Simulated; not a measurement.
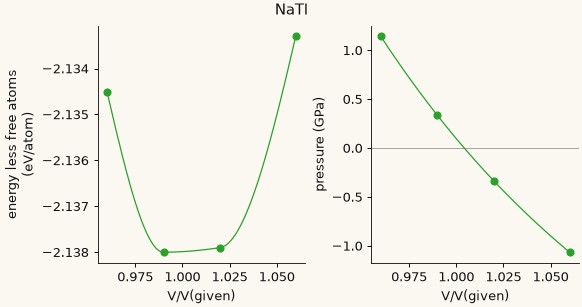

Plotted: energy less free atoms and pressure against V/V(given) for NaTl, space group Fd-3m (No. 227).

The given structure:
```
Na Tl
1.0
     0.00000    3.73530    3.73530
     3.73530    0.00000    3.73530
     3.73530    3.73530    0.00000
Na Tl
2 2
Direct
  0.50000 0.50000 0.50000
  0.75000 0.75000 0.75000
  0.00000 0.00000 0.00000
  0.25000 0.25000 0.25000
```

Calculation: periodic Kohn-Sham DFT of a crystal at fixed atoms, scaled to the stated factor times the given cell; pressure positive in compression, energy less spherical unpolarised free atoms. Level: PBEsol, no spin-orbit coupling.

```csv
setting,value
method,all-electron LAPW
relativity,scalar
k mesh,10×10×10
occupations,Fermi–Dirac
smearing width,0.05 eV
basis error target,1 (meV/atom)
nucleus,Gaussian
```

V(given) is 26.06 Å³/atom.

**At which V/V(given) is the energy less free atoms least?**

The lowest computed point is at V/V(given) 0.99 (−2.1380 eV/atom).

**What does the pressure do across the range?**

It falls from 1.142 GPa at V/V(given) 0.96 to −1.065 GPa at 1.06, and changes sign near 1.00.

Caveats: no spin-orbit coupling on heavy atoms.

Time and hardware: 4 timed runs behind this (inputs of 4 atoms) needed 36 to 43 s of wall time each, on one thread of AMD EPYC 7R43 (Zen 3). Launch command: `dft run input.yaml --threads 1 --pin off --max-ram 4096MiB --backend cpu --events-out ev --progress --plain --runs-dir out`. The hosts were shared, and the program was a development build.
